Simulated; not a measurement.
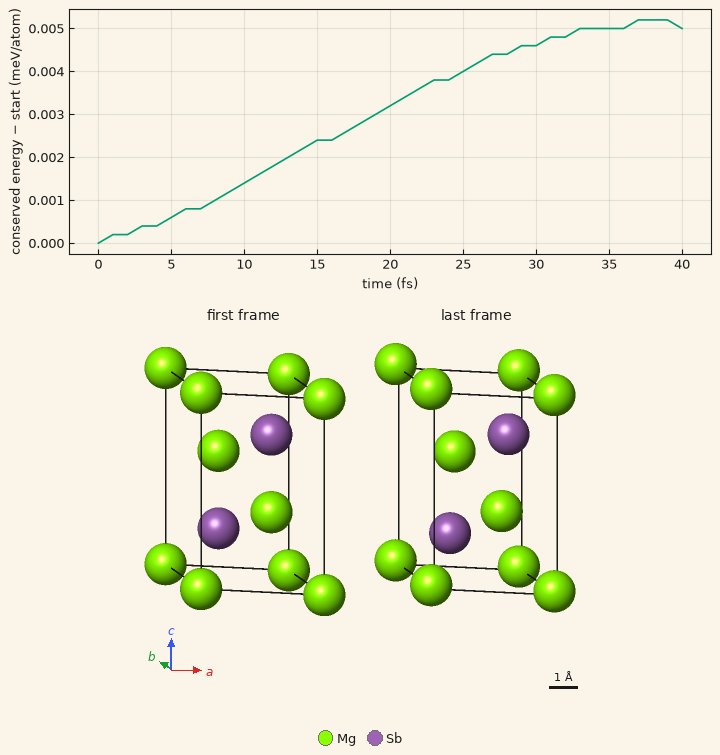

Molecular dynamics of a 5-atom cell of Mg3Sb2 (set up in P-3m1), 40 fs long. Style: spheres-only. Shown: the simulation cell, slightly off an axis.

Level of theory: DFT, PAW plane waves, PBE. Run with plane-wave cutoff 420 eV; k-point mesh 4 × 4 × 2; Fermi-Dirac smearing 0.1 eV; Nosé-Hoover thermostat (NVT); set temperature 600 K; time step 1 fs.

Input
```yaml
crystal:
  lattice:
    - [4.64024005, 6.1e-07, 0.0]
    - [-2.32012, 4.01856578, 0.0]
    - [0.0, 0.0, 7.336074]
  atoms:
    - { symbol: Mg, position: [0.3333, 0.6667, 0.63] }
    - { symbol: Mg, position: [0.6667, 0.3333, 0.37] }
    - { symbol: Sb, position: [0.3333, 0.6667, 0.235] }
    - { symbol: Sb, position: [0.6667, 0.3333, 0.765] }
    - { symbol: Mg, position: [0.0, 0.0, 0.0] }
kpoints:
  mp_grid: { grid: [4, 4, 2] }
magnetization:
  spin_polarized: false
scf:
  occupations: { method: fermi_dirac, width: 0.1 }
hamiltonian:
  pseudopotentials: { kind: paw }
  xc: pbe
basis:
  ecutwfc: 420
md:
  timestep: 1.0
  n_steps: 40
  ensemble: nvt_nose_hoover
  temperature: 600.0
  initial_velocities: maxwell_boltzmann
  seed: 249500
```

Launched with:
```bash
dft run input.yaml --threads 2 --pin off --max-ram 2560MiB --backend cpu --events-out ev --progress --plain --runs-dir out
```

Check the integration.

The conserved quantity stays between 0 and 0.0052 meV per atom of its start. A straight-line fit has a slope that amounts to +0.0058 meV per atom over 40 fs (under 0.1 % of the mean kinetic energy), and the ripple about it is under 0.1 % of the kinetic energy's fluctuation. With a drift under 2 % and a ripple under 7 %, the integration is accurate. Over the second half the temperature averages 472 K (spread ±33 K). The potential energy still changes at the end, so equilibrium isn't shown. The potential energy in the second half lies on average 13.5 meV per atom above the first frame.

Cost: 2.3 min on 2 threads of Arm Neoverse N1 (shared host), peak memory 0.41 GiB.
